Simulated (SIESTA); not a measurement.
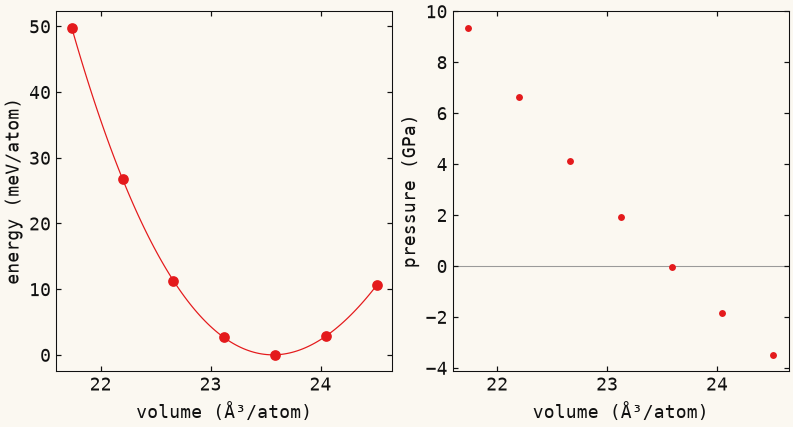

Figure. Energy and pressure against volume for La₂O₃, space group P321 (No. 150).

A third-order Birch–Murnaghan fit gives V0 = 23.57 Å³/atom, B0 = 96.6 GPa and B′ = 4.5. The energy is 49.81 meV/atom at volume 21.74 Å³/atom and 10.61 meV/atom at 24.51 Å³/atom; the lowest computed point is at volume 23.59 Å³/atom (0.00 meV/atom), in a single well. The pressure falls from 9.36 GPa at volume 21.74 Å³/atom to −3.49 GPa at 24.51 Å³/atom, and changes sign near 23.57 Å³/atom.

Computed with SIESTA 5.4.2: DFT in numerical atomic orbitals with pseudopotentials, no spin polarisation; energies at scaled volumes of the given cell, shape and fractions fixed, counted from the fit's minimum, third-order Birch-Murnaghan fit. Level: PBEsol.

k mesh 4×4×6; occupations Fermi–Dirac; smearing width 0.05 eV; potentials PseudoDojo 0.4 standard, converted to PSML, two zetas on semicore shells; program settings basis DZP, mesh cutoff 800 Ry.

Cell as given: a = 6.370 Å, b = 6.370 Å, c = 3.290 Å, α = 90.00°, β = 90.00°, γ = 120.00°; 5 atoms.

Note: mulliken charges mean little with such far-reaching orbitals; the atomic fractions, and in a volume scan the shape, are frozen while scaling, which makes layered, chain and framework solids too stiff.

Time and hardware: the PBEsol equation of state behind this (5 atoms in its input) took 19 min (wall time) on one thread of AMD EPYC 7R43 (Zen 3). The host was shared with other jobs, which can slow a run.
